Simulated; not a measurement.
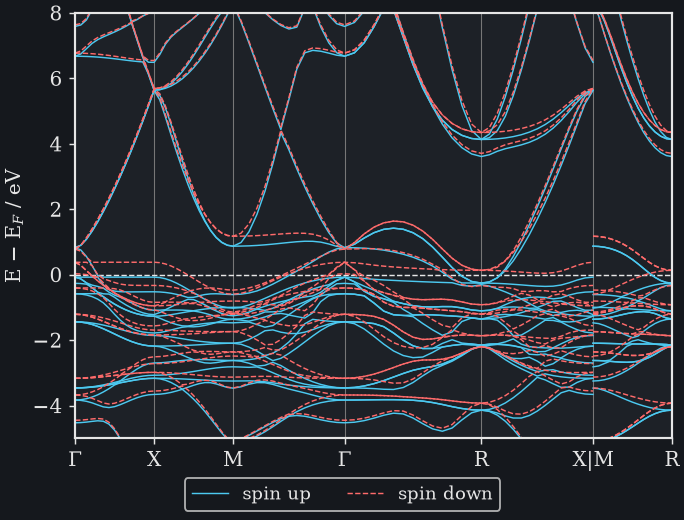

Band structure. Energies are counted from the Fermi level.

Q: What lattice type does the k path imply?

A: A simple cubic lattice: the path Γ–X–M–Γ–R–X|M–R runs through the special points of its Brillouin zone.

The material is Ni3Al, space group Pm-3m (No. 221), 4 atoms in the cell; cubic a = 3.523 Å.

revPBE, built-in PAW, collinear spin, ferromagnetic start, no spin-orbit coupling, 8×8×8 k mesh, 420 eV cutoff, Fermi-Dirac smearing of 0.05 eV.

Q: Is there a gap at the Fermi level?

A: A metal: bands cross the Fermi level along this path.

The run ends ferromagnetic, with 0.72 μB a cell. The magnetic state is the one that this start led to; another may lie lower. The PAW data sets were made with another functional. The cell is at 11 GPa in this functional. The cell is a database's computed one.

Cost: the revPBE band structure behind this (4 atoms in its input) needed 3.1 s of wall time on 2 threads of AMD EPYC 9R45 (Zen 5), with a peak memory of 0.49 GiB. The host was shared, so the time is rough. The program was a development build.
